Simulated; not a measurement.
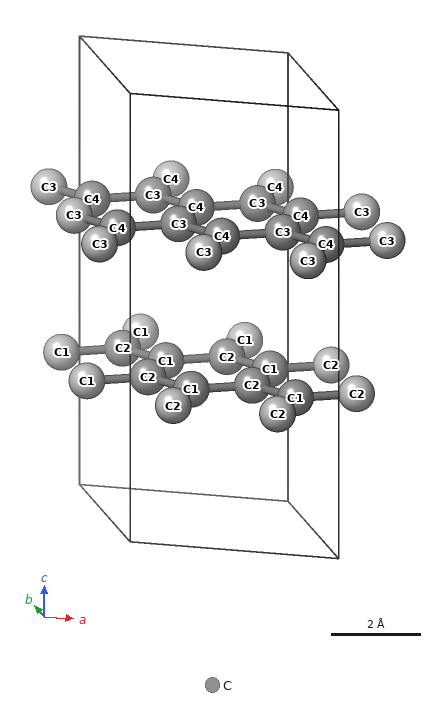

**Figure 1.** The structure as given in the input (ball-and-stick view of the 2 × 2 repeat of the cell, with the vacuum cut short, seen slightly off an axis; neighbours outside the cell are drawn fainter; atoms are numbered from 1 in the order of the input). An atom can appear more than once, as a periodic image. Near neighbours in the periodic cell (some may lie outside the picture): C has 3 C at 1.42 Å.

## Run report: C, single-point calculation

System: C (slab, 4 atoms in the cell).
Method: DFT PBE+D3(BJ), scalar-relativistic, plane waves, PAW, PAW set soft_1, no spin polarisation.

The structure derives from an entry of the Crystallography Open Database. Figures and captions count atoms from 1; the log counts them from 0 in places.

**The program's output**
```
Engine: dft, aarch64-unknown-linux-gnu
Pseudopotentials: kind: paw
Pseudopotential: C, paw, valence charge 4, recommended cutoff 420 eV (normal), [file]
Functional definition: PBE
  parameter kappa = 0.804
  parameter beta = 0.06672455060314922
  exchange = pbe_x(kappa = kappa, mu = beta*pi^2/3)
  correlation = pbe_c(beta = beta)
Crystal: 4 atoms, lattice volume = 92.137 Å³
Basis set: ecut = 420 eV, 1745 PW (Γ), exchange–correlation on 36×36×240 points (8 copies of the dense FFT grid, shifted against one another)
Bands: 12, of which v1, the nominal top of the filled ones, is band 8 counted from 1 (7 counted from 0)
Symmetry: 2 space group operations
k-points: 64 of 225 (time reversal used)
Non-local potential: C, projectors of the file, l = 0: 2, l = 1: 2, l = 2: 1
PAW form: soft (Blöchl's): semilocal exchange-correlation on the pseudo side does not see the compensation charge
PAW one-centre angular grid: C, 110 points (default); XC on 64 Gauss nodes
Initial density: superposition of atomic densities (neutral atoms: chi_scale 0, normalization atom)
Initial wavefunctions: pseudopotential atomic-orbital guess
Functional: x = pbe(κ = 0.804, μ = 0.2195149727645171), c = pbe(β = 0.06672455060314922)
SCF iter   1: F=—  HF=-1006.465781 eV  |F-HF|=—  |Δ(HF+E_count)|=         —  Δρ=7.90e-2  dr2=5.18e0  ethr=3.10e-3  p=0.000 e·Å  D=3.58e-7 V/Å  ΔV_dip=-0.00 eV  dr2_dipole=7.25e-8  V_vac-E_F(+/−)=8.26/8.26 eV  ⟨swp⟩=6.3  Hψ=5279  notcnv=0
efield: sawtooth ramp at fractional position 0.8389 (placed from the atoms, in the widest stretch of the axis that holds none; the zero of the levels goes with the place), width 0.0400; the density the first Hamiltonian is built on has a dipole p = 0.000 e·Å; the dipole correction subtracts the counter field D = 3.58e-7 V/Å, which shifts the + side's vacuum level by -0.00 eV against the − side's; the planar-averaged density in the ramp window peaks in size at 1.1e-6 e/Å³
preconditioner: auto → none  [insulator: Δε(μ)=0.229 eV  Ē_g=16.289 eV  σ=0.100 eV  W_gap=0.89  n_scr=10 (ndim 8)  ℏωp=15.5 eV  f_vac=0.563  D(μ)=0.06/eV (n_scr^D=0)  ε∞_Penn≈1.9]
SCF iter   2: F=—  HF=-1004.344326 eV  |F-HF|=—  |Δ(HF+E_count)|=    2.12e0  Δρ=2.85e-2  dr2=4.44e-1  ethr=3.10e-3  p=0.000 e·Å  D=2.67e-4 V/Å  ΔV_dip=-0.00 eV  dr2_dipole=1.02e-6  V_vac-E_F(+/−)=5.15/5.16 eV  ⟨swp⟩=3.2  Hψ=2284  notcnv=0
SCF iter   3: F=—  HF=-1004.212261 eV  |F-HF|=—  |Δ(HF+E_count)|=   1.32e-1  Δρ=5.55e-3  dr2=1.03e-2  ethr=2.77e-3  p=-0.001 e·Å  D=-1.42e-3 V/Å  ΔV_dip=0.02 eV  dr2_dipole=2.54e-5  V_vac-E_F(+/−)=4.27/4.25 eV  ⟨swp⟩=3.1  Hψ=1961  notcnv=0
SCF iter   4: F=—  HF=-1004.216491 eV  |F-HF|=—  |Δ(HF+E_count)|=   4.23e-3  Δρ=1.44e-3  dr2=1.15e-2  ethr=6.41e-5  p=0.005 e·Å  D=9.55e-3 V/Å  ΔV_dip=-0.17 eV  dr2_dipole=1.07e-3  V_vac-E_F(+/−)=4.07/4.23 eV  ⟨swp⟩=2.7  Hψ=1643  notcnv=0
SCF iter   5: F=—  HF=-1004.214102 eV  |F-HF|=—  |Δ(HF+E_count)|=   2.39e-3  Δρ=5.59e-4  dr2=3.23e-3  ethr=6.41e-5  p=-0.006 e·Å  D=-1.09e-2 V/Å  ΔV_dip=0.19 eV  dr2_dipole=1.36e-3  V_vac-E_F(+/−)=4.36/4.17 eV  ⟨swp⟩=2.5  Hψ=1358  notcnv=0
SCF iter   6: F=—  HF=-1004.213421 eV  |F-HF|=—  |Δ(HF+E_count)|=   6.81e-4  Δρ=1.39e-4  dr2=2.80e-5  ethr=2.02e-5  p=-0.000 e·Å  D=-6.60e-4 V/Å  ΔV_dip=0.01 eV  dr2_dipole=6.06e-6  V_vac-E_F(+/−)=4.28/4.27 eV  ⟨swp⟩=1.6  Hψ=857  notcnv=0
SCF iter   7: F=—  HF=-1004.213439 eV  |F-HF|=—  |Δ(HF+E_count)|=   1.79e-5  Δρ=6.16e-5  dr2=1.34e-6  ethr=1.75e-7  p=0.000 e·Å  D=4.68e-5 V/Å  ΔV_dip=-0.00 eV  dr2_dipole=4.22e-8  V_vac-E_F(+/−)=4.26/4.26 eV  ⟨swp⟩=2.6  Hψ=1486  notcnv=0
SCF iter   8: F=—  HF=-1004.213440 eV  |F-HF|=—  |Δ(HF+E_count)|=   1.80e-6  Δρ=1.99e-5  dr2=5.46e-7  ethr=8.37e-9  p=-0.000 e·Å  D=-7.23e-5 V/Å  ΔV_dip=0.00 eV  dr2_dipole=1.61e-8  V_vac-E_F(+/−)=4.26/4.26 eV  ⟨swp⟩=2.1  Hψ=1294  notcnv=0
SCF iter   9: F=-1004.213440 eV  HF=-1004.213440 eV  |F-HF|=3.89e-8  |Δ(HF+E_count)|=   1.19e-7  Δρ=4.35e-6  dr2=3.98e-8  ethr=6.25e-10  p=-0.000 e·Å  D=-1.83e-5 V/Å  ΔV_dip=0.00 eV  dr2_dipole=7.48e-9  V_vac-E_F(+/−)=4.26/4.26 eV  ⟨swp⟩=10.6  Hψ=7105  notcnv=0
SCF 1 converged in 9 iterations: F = -1004.213440 eV  dr2 = 3.98e-8
  greatest PAW one-centre occupation: 0.673 electrons in one spin orbital (limit 2), on the C atom at site 3 (counted from 0), in its partial waves of l = 0
WARN: The output density's exchange-correlation potential varies sharply where the density is thin. Do not read a vacuum level from v_tot or v_xc, or from such a field of the output density. On a cell that repeats whose density bears no net charge and no dipole along the vacuum's axis use v_es (v_loc + v_h of the components); under efield.dipole_correction with no amplitude use v_es + v_field, which holds any external_charges[].barrier, or the levels of the report's work_function block, which leave it out; under a non-zero efield.amplitude the vacuum is tilted and has no level; on a cell that repeats and bears such a dipole with no correction it is tilted too, and efield.dipole_correction with no amplitude gives each side of its ramp a level where efield: is served; in a cell that repeats whose density bears a net charge (total_charge, or a fill off its count) it is curved and has none; of a slab under crystal.periodic whose density bears no net charge use v_es, which has a level on each side, short of where the two are joined; of another it falls or rises all the way out and has none; of a slab beside external_charges read slab_vacuum_level instead, which it has where they leave it neutral. The grid or the basis barely resolves most such structure, and the values can differ between equally converged runs; as a rule a tighter scf.convergence.dr2_threshold does not remove it. Where the density itself ripples (under the LDA too) a higher basis.ecutwfc lessens it. The files hold the spikes' plane waves up to the density's cutoff. Files: v_tot_of_output_density and the like, and their columns of v_z.tsv (output.write_potential); v_xc_of_output_density and the like, and their columns of v_comp_z.tsv (output.write_potential_components). Measured: with its Gaussian average of σ = 0.25 Å subtracted twice, the exchange-correlation potential is over 0.1 eV at 1 of the grid points where the equally averaged density (valence and model cores) is under 1e-3 e/Å³, and 0.165 eV at the most among them, at an averaged density of 2.5e-7 e/Å³. The input density's (outcome.potential() and, of a run that writes arrays, v_tot and v_xc) is over 0.1 eV, so measured, at 1 points of its own thin density, 0.166 eV at the most. See output.write_potential in the manual, Limitations
SCF converged after 9 iterations
Free energy (F): -1004.213440 eV
Harris-Foulkes:  -1004.213440 eV  (|F-HF|=3.89e-8)
Internal energy: -1004.213347 eV  (E = F + TS)
E sigma→0 (E₀):  -1004.213394 eV
Entropy (-TS):   -0.000093 eV (-0.023 meV/atom)
Fermi energy:    0.064568 eV
Dipole field:    D = 0.000153 V/Å  (p = 0.000078 e·Å, saw-weighted, corrected)
Work function:   Φ+ = 4.2618 eV   Φ− = 4.2645 eV
Levels:          The Fermi level and band energies are counted from a zero that moves with the ramp; work functions are not
--- Per-component energies (eV) ---
  E_band       = -145.279001
  E_kinetic    = 353.934647
  E_local      = -5838.332748  (includes V_loc(G=0)·N_el)
  E_nonlocal   = 93.737391
  E_hartree    = 2753.976488
  E_xc         = -187.771024
  E_vxc        = -231.213773  (∫ρ·V_xc dr)
  E_paw        = -400.388651  (= ΣΔE_a)
  E_vpaw       = -31.358728  (= ΣTr[D̂ρ^β])
  E_aug_tail   = 0.000066  (compensation charges beyond the density's cutoff)
  E_efield     = 0.000000  (sawtooth field / dipole correction)
  E_vefield    = 0.000000  (∫n·V_field dr)
  E_ewald      = 2221.090888
  E_disp       = -0.460403  (pairwise vdW)
  E_smearing   = -0.000093  (= −TS)
  E_closure    = -0.000000  (closes the sum)
  Σ components = -1004.213440   (vs F -1004.213440, Δ=0.00e0)
--- Forces (eV/Å), atoms counted from 1 ---
  atom   1  C     -0.00461435    -0.00266409     0.00793268
  atom   2  C     -0.00532153    -0.00307238     0.01223326
  atom   3  C      0.00458928     0.00264962    -0.00935059
  atom   4  C      0.00534539     0.00308616    -0.01142574
  max |Σ_I F_I| component: 6.10e-4 eV/Å
--- Band table (eV; the first three rows and the last of 64) ---
  k-point 0: bands = ["-19.5049", "-19.4111", "-7.9090", "-7.1923", "-2.9721", "-2.9704", "-2.9687", "-2.9673", "3.4208", "3.8976", "4.7836", "6.4434"]
  k-point 1: bands = ["-19.3997", "-19.3065", "-7.7819", "-7.0682", "-3.3986", "-3.3911", "-3.1923", "-3.1921", "3.5622", "4.0403", "4.9262", "6.5754"]
  k-point 2: bands = ["-19.0847", "-18.9934", "-7.4027", "-6.6983", "-4.5310", "-4.5162", "-3.7566", "-3.7563", "3.9862", "4.4679", "5.3541", "6.9694"]
  k-point 63: bands = ["-14.1638", "-14.1302", "-13.1270", "-13.0986", "-6.7138", "-6.6957", "-2.3355", "-2.0857", "1.5714", "1.9096", "7.8460", "7.9779"]
```

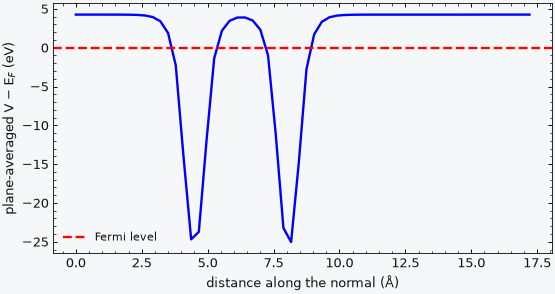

**Figure 2.** Plane average of the electrostatic potential energy of an electron across the cell, from the Fermi level. The vacuum level lies 4.26 eV above the Fermi level.

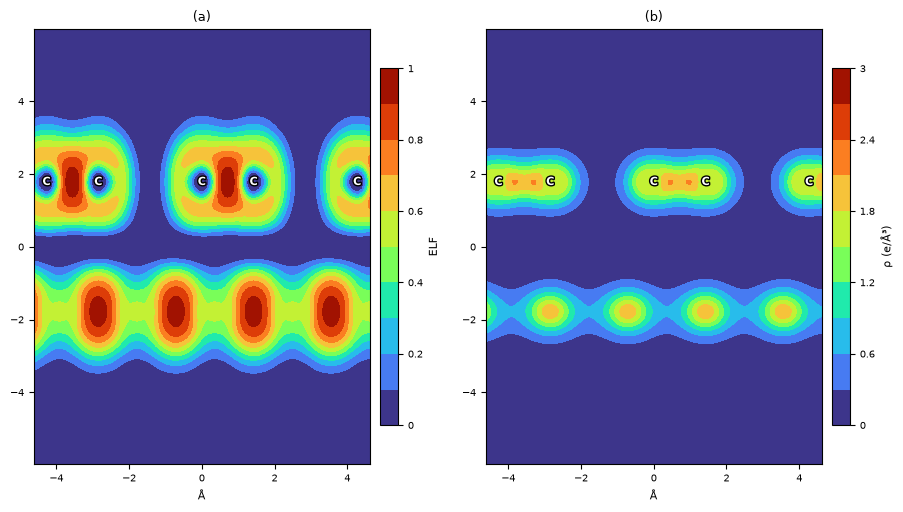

**Figure 3.** (a) electron localisation function; (b) valence charge density (pseudo) on the (110) plane of the calculation cell, a cut from vacuum to vacuum. The section cuts through C sites. C–C (1.42 Å): ρ is about 2 e/Å³ halfway, a local maximum along the line; the ELF peaks at about 0.95 between the atoms (a shared electron pair). The density dies away to nearly zero in the vacuum. The plotted fields are those of the smooth pseudo-waves, so they aren't physical inside the PAW spheres.

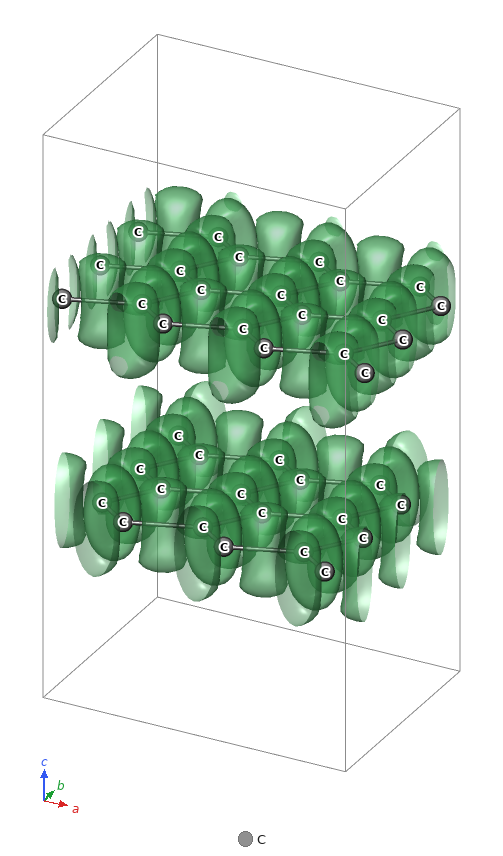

**Figure 4.** Isosurface of the electron localisation function at 0.7 (green), seen slightly off an axis. Core shells and regions of very low density are left out. Sticks mark near contacts. Along the contacts the grid gives the following. C–C (1.42 Å): the ELF peaks at about 0.95 between the atoms (localised, shared-pair bonding).

This output came from the following input.

**Input file**
```yaml
crystal:
  lattice:
    - [2.4656524409, 0.0, 0.0]
    - [-1.2328262205, 2.1353176508, 0.0]
    - [0.0, 0.0, 17.5000663883]
  atoms:
    - { symbol: C, position: [0.6666666667, 0.3333333333, 0.2571437784] }
    - { symbol: C, position: [0.3333333333, 0.6666666667, 0.2571418816] }
    - { symbol: C, position: [0.6666666667, 0.8333333333, 0.4605734749] }
    - { symbol: C, position: [1.0, 0.5, 0.4605715781] }
basis:
  ecutwfc: 420
kpoints:
  mp_grid: { grid: [15, 15, 1] }
hamiltonian:
  xc: pbe
  pseudopotentials: { kind: paw, paw: { folder: soft_1 } }
  dispersion: d3bj
scf:
  occupations: { method: gaussian, width: 0.1 }
output:
  forces: true
  eigenvalues: true
  write_density: true
  write_potential: true
  elf: true
  volumetric_format: npy
efield:
  axis: 3
  dipole_correction: true
  ramp_width: 0.04
```

Command:
```bash
dft run input.yaml --threads 1 --pin off --max-ram 3072MiB --backend cpu --events-out ev --progress --plain --runs-dir out
```

**Key numbers**

| quantity | value |
| --- | --- |
| outcome | converged |
| electrons treated | 16 |
| free energy | −1004.2134 eV |
| vacuum level above the Fermi level, top face | 4.26 eV |
| vacuum level above the Fermi level, bottom face | 4.26 eV |
| Fermi energy | 0.065 eV |
| gap on the k-point mesh | 0.31 eV |
| vacuum level above the Fermi level (upper face) | 4.26 eV |
| largest force (length of the vector) | 0.014 eV/Å |
| hardware | 1 thread of Arm Neoverse N1, 24 GiB of memory available, shared host |
| wall time | 21 s |
| peak memory | 0.36 GiB |

**Remarks**

The program warns: the exchange-correlation potential is rough where the density is thin.
